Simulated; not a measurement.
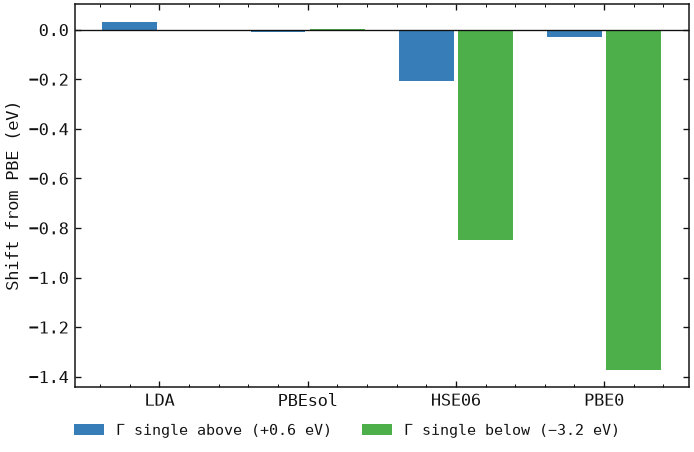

Levels near the Fermi level of hcp Na, space group P6_3/mmc, 2 atoms in the cell (a = 3.767 Å, c = 6.154 Å (hexagonal axes)), a metal, by five methods on one cell, as shifts from PBE. Each level is counted from the Fermi level of its run and named by k point, degeneracy (spin aside) and side; the legend gives its PBE energy.

Question: Which method departs most from PBE, and how?

Answer: PBE0: it moves Γ single above by −0.03 eV and Γ single below by −1.37 eV. Exact exchange pushes filled levels down from the Fermi level and so widens the occupied bands.

| method | Γ single above (eV) | Γ single below (eV) |
| --- | --- | --- |
| LDA | 0.63 | −3.19 |
| PBE | 0.59 | −3.19 |
| PBEsol | 0.59 | −3.19 |
| HSE06 | 0.39 | −4.04 |
| PBE0 | 0.56 | −4.56 |

Settings. LDA: built-in PAW, 8×8×5 k mesh, 420 eV cutoff, Fermi-Dirac smearing of 0.05 eV. PBE: built-in PAW, 8×8×5 k mesh, 420 eV cutoff, Fermi-Dirac smearing of 0.05 eV. PBEsol: built-in PAW, 8×8×5 k mesh, 420 eV cutoff, Fermi-Dirac smearing of 0.05 eV. HSE06: built-in PAW, 5×5×3 k mesh in the self-consistent step, 420 eV cutoff, Fermi-Dirac smearing of 0.05 eV. PBE0: built-in PAW, 5×5×3 k mesh in the self-consistent step, 420 eV cutoff, Fermi-Dirac smearing of 0.05 eV. No run carries moments or holds spin-orbit coupling.

This isn't the form of Na at room conditions, which is bcc. LDA, PBEsol, HSE06 and PBE0: the PAW data sets were made with another functional. LDA, PBE and PBEsol: the k mesh is thin for a metal, so its Fermi level is uncertain. HSE06 and PBE0: the k mesh is coarse, so the values aren't converged, least of all with exact exchange. PBE0: unscreened exact exchange wrongly thins out the states at the Fermi level of a metal. The meshes or smearings differ, which moves the Fermi levels.

Time and hardware: 5 timed runs behind this (inputs of 2 atoms) took 0.66 to 5.7 s of wall time each (median 1.6 s), on 1 to 2 threads of various AMD EPYC, Arm Neoverse and Intel Xeon processors. Among them: PBE single point, 0.66 s on 2 threads; LDA single point, 1.1 s on 2 threads; PBEsol single point, 1.6 s on one thread. Launch command of the longest: `dft run input.yaml --threads 2 --pin off --max-ram 5632MiB --backend cpu --events-out ev --progress --plain --runs-dir out`. Each time covers all that its run computed. The hosts were shared, so the times are rough. The program was a development build.
